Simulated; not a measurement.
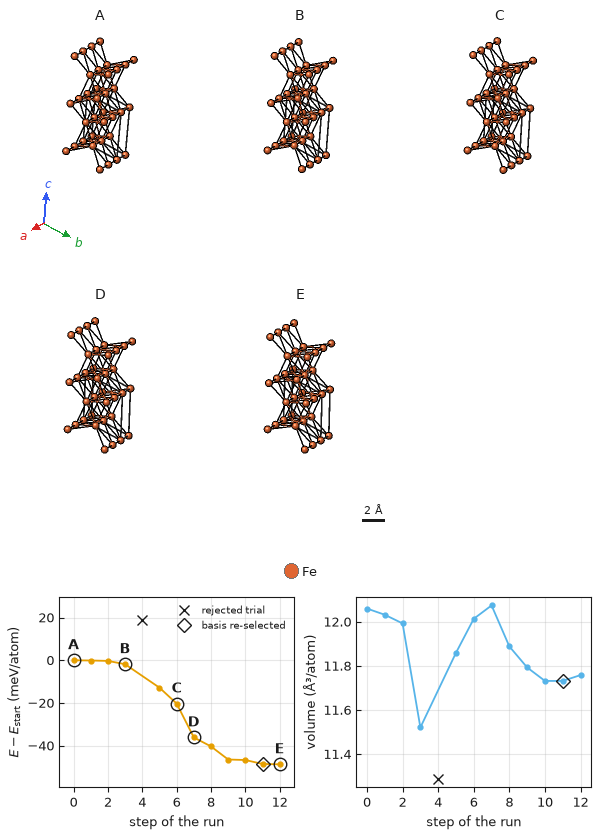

Frames of a relaxation of crystalline Fe (set up in Fm-3m), marked on the history of the run. A ball-and-stick model of the cell of the calculation, repeated 3 × 1 × 2 with one cell outlined, seen slightly off an axis.

Case: 3 of 3 Sr sites taken by Fe, cell and atoms relaxed.

All numbers below come from an electronic-structure code, DFT PBE, scalar-relativistic, plane waves, PAW. Set-up: plane-wave cutoff 420 eV; k-point mesh 14 × 14 × 14; occupations gaussian; smearing width 0.1 eV; collinear spin; cell and atoms relaxed; force threshold 0.015 eV/Å; at most 60 steps.

Describe the path.

Answer. The run was cut off at its time limit before the relaxation converged, so the last structure is only a point on the way. No atom moves by more than 0.005 Å relative to the cell. The drawn cell changes as follows: a 2.574 → 2.422 Å (−5.9 %), b 3.640 → 4.013 Å (+10.2 %), c 4.458 → 4.320 Å (−3.1 %), α 114.1° → 117.7°, β 106.8° → 106.3°; the volume changes by −2.5 %. Among the contacts that change: Fe–Fe 2.574 → 2.419 Å, Fe–Fe 2.574 → 2.637 Å. The space group (tolerance 0.01 Å) goes from Fm-3m (No. 225) to I4/mmm (No. 139). Over 10 accepted moves (12 points after the start) the energy falls by 48.8 meV per atom. All forces vanish by symmetry, so only the cell relaxes. The pressure goes from −0.61 to 0.09 GPa. The line search rejected the trial step at point 4 of the run, counted from 0. At 1 point the geometry stayed and the basis and grid were re-selected for the new cell (energy shift of 1.8 meV per atom at most each time). Energy changes below include the shifts from bases selected anew. From step 0 to 3: volume −4.5 %, energy −1.9 meV per atom. From step 3 to 6: volume +4.3 %, energy −18.4 meV per atom. From step 6 to 7: volume +0.5 %, energy −15.9 meV per atom. From step 7 to 12: volume −2.6 %, energy −12.6 meV per atom.

```tsv
step	E − E(0), meV/atom	pressure, GPa	volume, Å³/atom	note
0	0.00	-0.61	12.060	
1	-0.11	-0.22	12.032	
2	-0.30	0.34	11.993	
3	-1.86	5.06	11.521	
4	18.92	7.35	11.288	rejected
5	-12.84	0.35	11.859	
6	-20.28	-2.26	12.014	
7	-36.16	-4.34	12.074	
8	-40.35	-2.56	11.888	
9	-46.48	-0.94	11.793	
10	-46.72	-0.02	11.732	
11	-48.56	0.45	11.732	same geometry, new basis
12	-48.75	0.09	11.758
```

Cost: the PBE cell relaxation behind this (3 atoms in its input) was stopped at its time limit after 8.1 min of wall time on one thread of Intel Xeon 6975P-C (Granite Rapids), with a peak memory of 1 GiB. Command: `dft run input.yaml --threads 1 --pin off --max-ram 2560MiB --backend cpu --events-out ev --progress --plain --runs-dir out`. The host was shared, and the program was a development build.
